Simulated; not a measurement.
CuO (Cc, No. 9): the input geometry of a calculation.

```
Cu O
1.0
     4.69270    0.00000    0.00000
     0.00000    3.42830    0.00000
    -0.85192    0.00000    5.06587
Cu O
4 4
Direct
  0.25000 0.24670 0.00000
  0.25000 0.75330 0.50000
  0.75000 0.74670 0.00000
  0.75000 0.25330 0.50000
  0.48960 0.91770 0.26020
  0.48960 0.08230 0.76020
  0.98960 0.41770 0.26020
  0.98960 0.58230 0.76020
```

What will a HAADF-like image along [011] show? Simulated incoherent Z contrast: every atom adds Z^1.8 spread by a probe of 0.50 Å full width; channelling and multiple scattering are left out. The display is stretched by a gamma of 0.65; percentages refer to the linear signal. Shot noise was added.

The projected structure repeats with a cell of 2.61 × 2.84 Å, 117°. The brightest columns hold 2 Cu per repeat; in falling brightness follow 1 O (about 5 %). Brightness is counted from the darkest point of the image. The shortest distance between visible columns is 0.96 Å in projection (between O columns). Along the beam the structure repeats every 6.18 Å (by the cell; the image doesn't show it).

```tsv
column	atoms along the beam per repeat	peak brightness
Cu	2 Cu	100 %
O	1 O	5 %
```

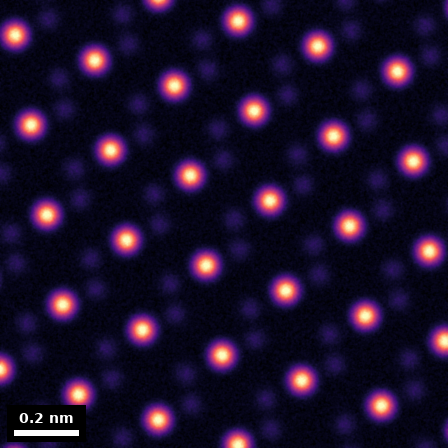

The simulated image.

Timing: the run behind this (4 atoms in its input) needed 15 s (wall time) on 2 threads (processor not recorded). The program was a development build.
